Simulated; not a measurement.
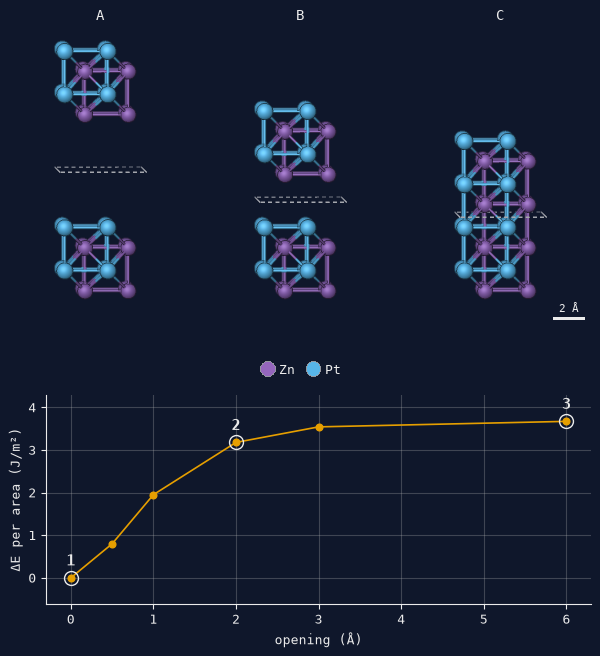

A crystal of ZnPt (P4/mmm): the crystal is pulled apart rigidly along the normal of the (1 0 0) plane of the conventional cell, at a cut between a plane of Pt below and one of Zn above, 1.44 Å apart. One cut stands in each cell, which starts 8.6 Å high; nothing is relaxed, and the dashed outline marks the cut. The frames are shuffled; the numbered points of the plot belong to them. Style: ball-and-stick. Shown: the layers on both sides of the cut, from the side, nearly along the cut plane.

Level of theory: DFT PBE, scalar-relativistic, plane waves, PAW. Settings: plane-wave cutoff 420 eV; k-point mesh 20 × 17 × 7; occupations gaussian; smearing width 0.15 eV; no spin polarisation. Energies (free energies at the smearing named) are counted from the relaxed crystal.

> Which frame belongs to which numbered point?

Point 1 is frame C (the opening 0.00 Å, 0.000 J/m²); 2 is frame B (the opening 2.00 Å, 3.179 J/m²); 3 is frame A (the opening 6.00 Å, 3.673 J/m²). At the widest opening, 6.00 Å, the energy has risen by 3.673 J/m², where the curve has levelled off: this is the ideal work of separation, the sum of the two unrelaxed surface energies of a slab 8.6 Å thick. The steepest rise lies between 0.50 Å and 1.00 Å, with a mean traction of about 23 GPa.

Cost: 6 of the runs behind this (PBE single point; inputs of 6 atoms) took 45 s to 2.8 min of wall time each (median 1.7 min), on 2 threads of Arm Neoverse V1. Launch command: `dft run input.yaml --threads 2 --pin off --max-ram 5120MiB --backend cpu --events-out ev --progress --plain --runs-dir out`. The hosts were shared, and the program was a development build.
